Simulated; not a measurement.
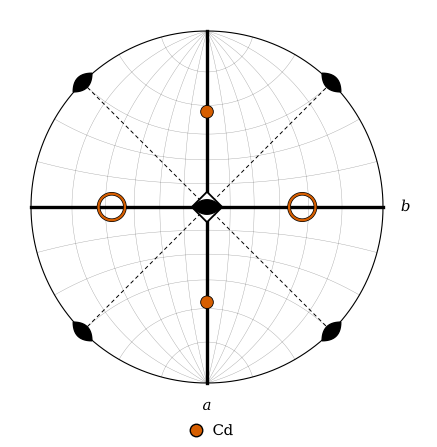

Directions from one selenium atom at (1/2, 1/2, 0) to its bonded neighbours, in stereographic projection down c (filled: above the plane of the page or in it, open: below). Crystal: Cd2TeSe, the input geometry of an electronic-structure calculation (not necessarily at equilibrium). Geometry calculated from the standardised cell; symmetry tolerance 0.002 Å.

Neighbours are counted up to 3.22 Å for Cd; other elements are left out. The symmetry elements of the site are drawn in: heavy lines are mirror planes (a heavy rim: a mirror in the plane of the page); lens, triangle, square and hexagon are 2-, 3-, 4- and 6-fold axes, a lens in an open square is −4, a triangle in an open hexagon −6; thin dashed diameters join the ends of axes that lie in the page; a small open circle marks inversion.

```
CELL_PARAMETERS angstrom
4.49985 0.00000 0.00000
0.00000 4.49985 0.00000
0.00000 0.00000 6.32643
ATOMIC_POSITIONS crystal
Cd 0.50000 0.00000 0.76768
Cd 0.00000 0.50000 0.23232
Te 0.00000 0.00000 0.50000
Se 0.50000 0.50000 0.00000
```

Question: How many neighbours are there, and at what angles?

Answer: 4: 4 Cd at 2.69 Å. Angles between bonds: 107° (4×), 114° (2×).

Question: What is the site's symmetry in the crystal?

Answer: Point group -42m (D2d), order 8: one −4 axis, two twofold axes, two mirror planes. In P-4m2 (No. 115) this is Wyckoff position 1b.

The PBEsol single point behind this (4 atoms in its input) took 32 s of wall time on one thread (processor not recorded). Command: `dft run input.yaml --threads 1 --pin off --max-ram 1228MiB --backend cpu --events-out ev --progress --plain --runs-dir out`. The program was a development build.
